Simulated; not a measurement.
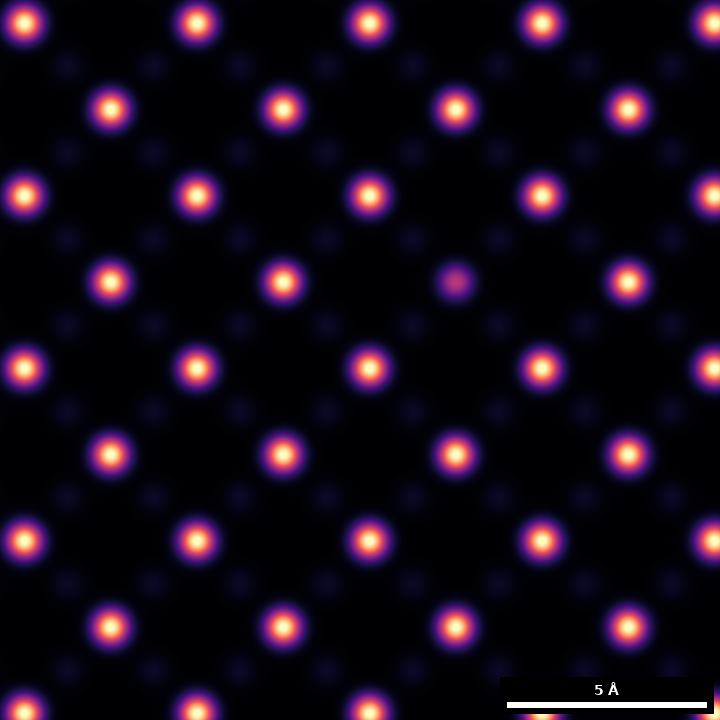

HAADF-like image of PrMg2 (Fd-3m, No. 227) along [001]. The image is simulated as a sum over atoms of Z^1.7, blurred by a 0.71 Å probe (no channelling).

The sample is 2 repeats (17.4 Å) thick. One point defect was put into the perfect crystal, without relaxing the atoms around it. Brightness is counted from the darkest point of the image. Host structure: the input geometry of an electronic-structure calculation (not necessarily at equilibrium).

### Where is the defect (in Å from the left and the top edge), and what does its contrast suggest?

At about 11 Å from the left and 7 Å from the top. The column is dimmer, which points to a vacancy or a lighter atom. The column holds 2 atoms (Pr) through the sample, and one Pr atom is missing, so its peak drops to about 50 % of that of its equals.

The run behind this (6 atoms in its input) took 31 s of wall time on 2 threads of Arm Neoverse V1, with a peak memory of 0.53 GiB. The host was shared, so the time is rough. The program was a development build.
